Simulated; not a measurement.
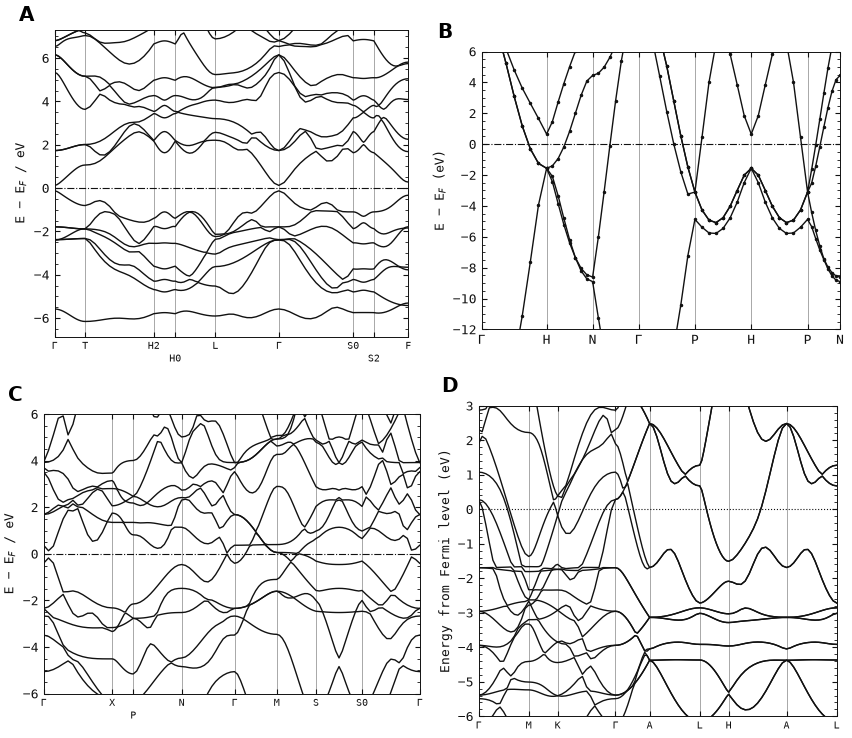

Four computed band structures (energies from the Fermi level, put mid-gap where there is a gap).

> Match each plot to its system.
1. NbGa₃, space group I4/mmm (No. 139), 4 atoms in the cell; LDA, the program
2. BiPt, space group P6_3/mmc (No. 194), 4 atoms in the cell; LDA, the program
3. TlBiS₂, space group R-3m (No. 166), 4 atoms in the cell; PBEsol, the program
4. C, space group Im-3m (No. 229), 1 atom in the cell; PBE, the program

A is 3 (TlBiS₂: gap 0.3 eV, path Γ–T–H2–H0–L–Γ–S0–S2–F); B is 4 (C: metal, path Γ–H–N–Γ–P–H–P–N); C is 1 (NbGa₃: metal, path Γ–X–P–N–Γ–M–S–S0–Γ); D is 2 (BiPt: metal, path Γ–M–K–Γ–A–L–H–A–L).

Time and hardware: 4 timed runs behind this took 2.5 s to 7.6 min of wall time each, on one thread of various Arm Neoverse and Intel Xeon processors. The hosts were shared, so the times are rough. The program was a development build.
